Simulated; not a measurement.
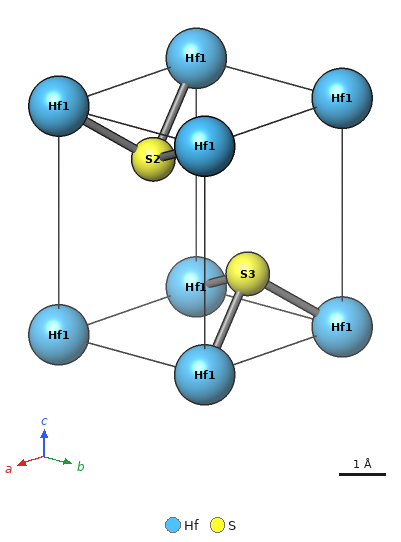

The structure as given in the input (ball-and-stick view of the cell of the calculation, seen at an oblique angle; atoms are numbered from 1 in the order of the input). An atom can appear more than once, as a periodic image.

## Elastic-constant calculation, with input and output: HfS$_{2}$

System: HfS$_{2}$ (P-3m1, 3 atoms in the cell).
Method: DFT, PBEsol, plane waves, norm-conserving potentials.

The structure derives from a Materials Project entry.

**Input**
```yaml
crystal:
  lattice:
    - [3.59247581545, 0.0, 0.0]
    - [-1.79623790773, 3.11117531866, 0.0]
    - [0.0, 0.0, 5.94589712861]
  atoms:
    - { symbol: Hf, position: [0.0, 0.0, 0.0], spin: 0.2 }
    - { symbol: S, position: [0.666666666667, 0.333333333333, 0.756208194343], spin: 0.2 }
    - { symbol: S, position: [0.333333333333, 0.666666666667, 0.243791805657], spin: 0.2 }
kpoints:
  mp_grid: { grid: [8, 8, 4] }
scf:
  occupations: { method: fixed }
hamiltonian:
  xc: pbesol
  pseudopotentials: { kind: nc, accuracy: standard }
elastic:
  mode: relaxed_ion
  stencil: two_point
  amplitude: 0.003
magnetization:
  spin_polarized: true
```

Hardware: 2 threads of Arm Neoverse V1, 24 GiB of memory available, shared host.

Launch command:
```bash
dft run input.yaml --threads 2 --pin off --max-ram 5120MiB --backend cpu --events-out ev --progress --plain --runs-dir out
```

**Output**
```
Error: inconsistent input (scf.occupations.method, magnetization): a σ = 0 step fill (method: fixed, or a smearing width below the step floor) with no hard lock on the total moment puts the same N_el/2 bands in each spin channel, which gives a total moment of zero, but the starting moments sum to +0.6000 μB; make the starting moments (crystal.atoms[].spin / magnetization.per_species / magnetization.initial_magnetization) sum to zero, or set magnetization.spin_locking.lock_magnetization: hard with an even integer magnetization.initial_magnetization, or use a smearing method with a finite width, such as fermi_dirac
```

**Outcome**

```json
{"quantity": "outcome", "value": "refused by the program"}
{"quantity": "space group (tolerance 0.01 Å)", "value": "P-3m1 (164)"}
```

**Diagnosis**

Settings chosen away from the usual ones: hamiltonian.pseudopotentials = {"kind": "nc", "accuracy": "standard"}, magnetization = {"spin_polarized": true}. The program refused the input: “inconsistent input (scf.occupations.method, magnetization): a σ = 0 step fill (method: fixed, or a smearing width below the step floor) with no hard lock on the total moment puts the same N_el/2 bands in each spin channel, which gives a total moment of zero, but the starting moments sum to +0.6000 μB …”

Time and hardware: the run behind this (3 atoms in its input) lasted 0.04 s of wall time on 2 threads of Arm Neoverse V1. The machine was shared, and the program was a development build.
